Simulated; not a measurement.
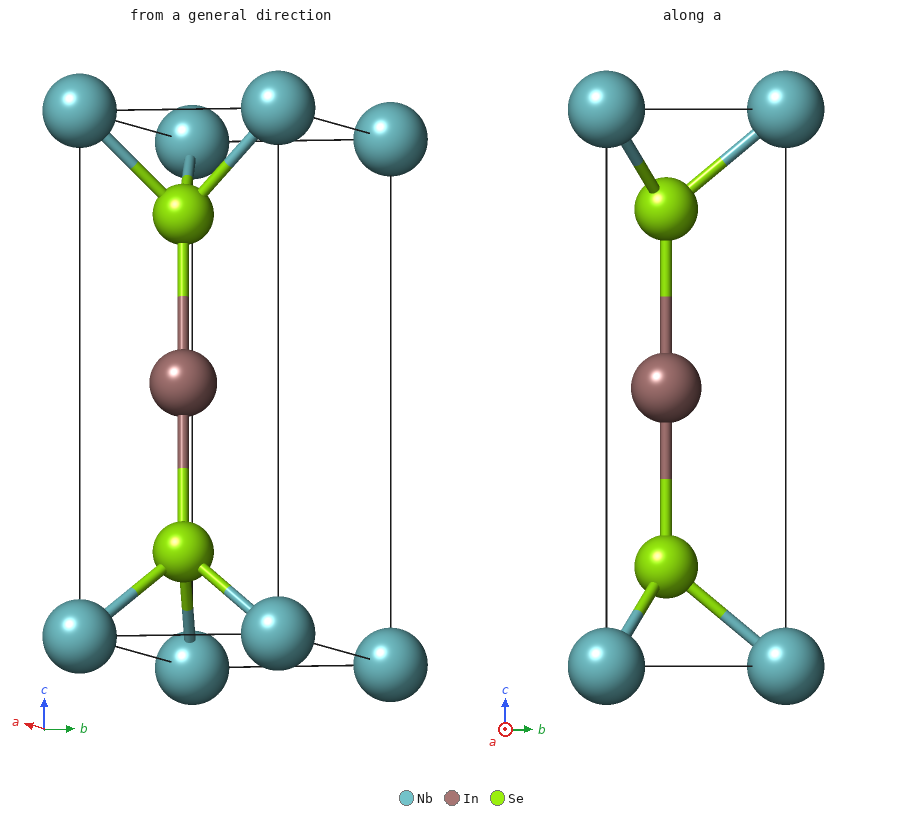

Structure drawing (ball-and-stick), viewed from a general direction and along the a axis. The edges of the conventional unit cell are marked.

### What is the chemical formula?

NbInSe$_{2}$. The cell holds 1 Nb, 1 In, 2 Se, counting shared atoms by their share.

### Which of the 230 space groups is it?

P-6m2 (No. 187), with Nb on 1a, In on 1f and Se on 2i.

### What is In bonded to?

Two Se in a linear arrangement. Some metal-metal contacts may not be counted.

### What extended units do the bonds make?

The bonds build a three-dimensional framework.

It goes back to a structure listed in the Materials Project. Earlier steps of the study may have refined or changed the cell and positions. An electronic-structure calculation with the program was run on it.

The PBE single point behind this (4 atoms in its input) took 10 s (wall time) on one thread (processor not recorded). The program was a development build.
